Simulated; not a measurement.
System: RbNbO₃, space group Amm2 (No. 38), 5 atoms in the primitive cell, relaxed with r2SCAN; a = 3.98 Å, b = 4.16 Å, c = 4.16 Å, α = 89.59°, β = 90.00°, γ = 90.00°. Starting point: PBE, built-in PAW set, no spin polarisation, no spin-orbit coupling, 4×4×4 k mesh, 420 eV cutoff, fixed occupations. Many-body step: G0W0 with empty bands 205, screening cutoff 120 eV and frequency treatment contour deformation.

In PBE the smallest gap over these k points is 2.43 eV, with direct gaps of 3.26 eV at Γ, 3.71 eV at S and 5.05 eV at T.

Question: What does G0W0 give?

Answer: Over the k points that were corrected, the smallest gap goes from 2.43 eV in PBE (T to Γ) to 3.82 eV in G0W0 (T to Γ), a change of +1.39 eV (+57 %). Counted from the valence top, the lowest empty level moves by +1.39 eV at Γ, +1.42 eV at S and +1.59 eV at T; over the 13 points that were corrected the shifts run from +1.39 to +1.61 eV: a spread of 0.22 eV on a mean of 1.51 eV, so one scissor shift describes this level only roughly. The quasiparticle weight (renormalisation factor) lies between 0.72 and 0.78 for the top filled and first empty levels.

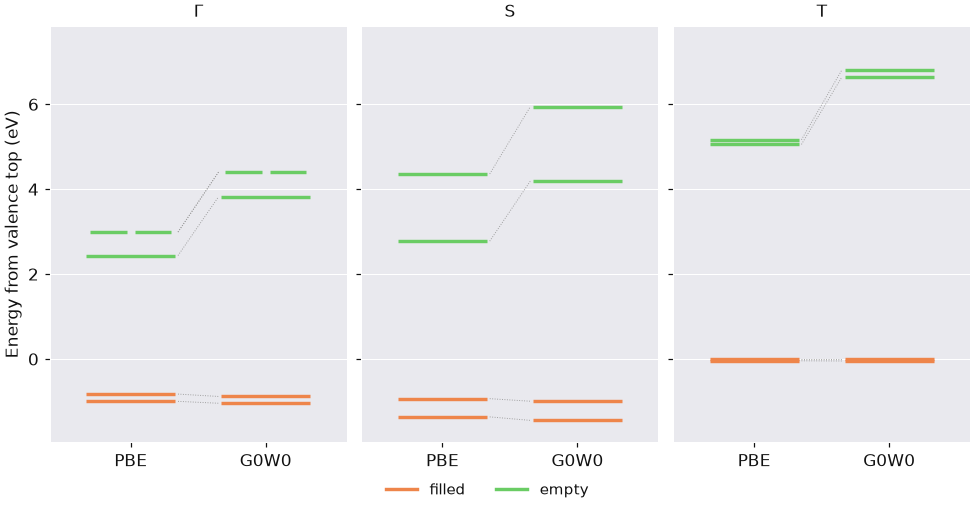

Levels at Γ, S and T in PBE and in G0W0, each set counted from its own valence top. Degenerate partners of corrected states are drawn at the same energy. In reduced coordinates of the cell that was run, S is (0, 0, −0.5) and T is (−0.5, −0.5, −0.5).

```
k point  PBE direct gap (eV)  G0W0 direct gap (eV)
      Γ                 3.26                  4.70
      S                 3.71                  5.18
      T                 5.05                  6.64
```

The k mesh is thin for GW. Bands, cutoffs and mesh are finite, so these values aren't at the basis limit.
